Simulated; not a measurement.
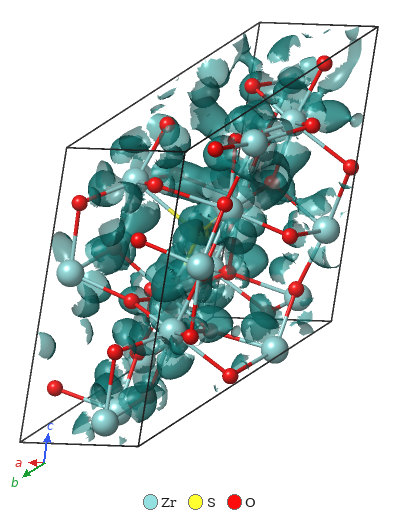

*S on an oxygen site in ZrO2 (48-site supercell, charge −1 at the neutral defect's positions). Change of density from the neutral defect, for each electron added, positive where density is gained: teal surfaces at +0.003, none at −0.003 1/Å³, in the supercell (defect at the centre) seen at an oblique angle (the regions close to the nuclei are left out). Cores are masked to 1.0 Å (Zr), 0.7 Å (S) and 0.6 Å (O).*

Host space group P2_1/c; k mesh 2×2×2, Gaussian smearing of 0.05 eV; spin-polarised; the charge is compensated by a uniform background, with no correction for the cell's size. Periodic copies of the defect are only 8.6 Å apart, so its states may overlap. The defect started at one place with small seeded moments; other sites and spin states weren't tried.

Method: DFT PBE, scalar-relativistic, plane waves, PAW.

Core electrons are frozen (PAW), so the fields are smoothed inside the atomic spheres.

Question: Where does the charge come from or go?

Answer: The map is the change of the whole density, so it holds the host's screening as well as the carrier: under 10 % of it stands above the even share that like atoms far from the site hold, and about 30 % lies on the 13 atoms within 3.0 Å of the site, out of 48. Shares are sums over atomic cells sized by the Bader volumes. Neither charge state keeps a moment in this calculation; in the one with an odd electron count both spins share partly filled bands, which isn't shown to be the ground state. The charged cell has no gap at its Fermi level and the moment changes by less than the charge: the charge is exchanged largely with partly filled bands or levels, so in this small cell it isn't a clean charge state of the defect, whatever the isolated defect does.

Run times: 4 timed runs behind this (inputs of 48 atoms) took 5.6 to 99 s of wall time each, on 4 threads of AMD EPYC 9R45 (Zen 5). Launch command: `dft run input.yaml --threads 4 --pin off --max-ram 10240MiB --backend cpu --events-out ev --progress --plain --runs-dir out`. The machines were shared, and the program was a development build.
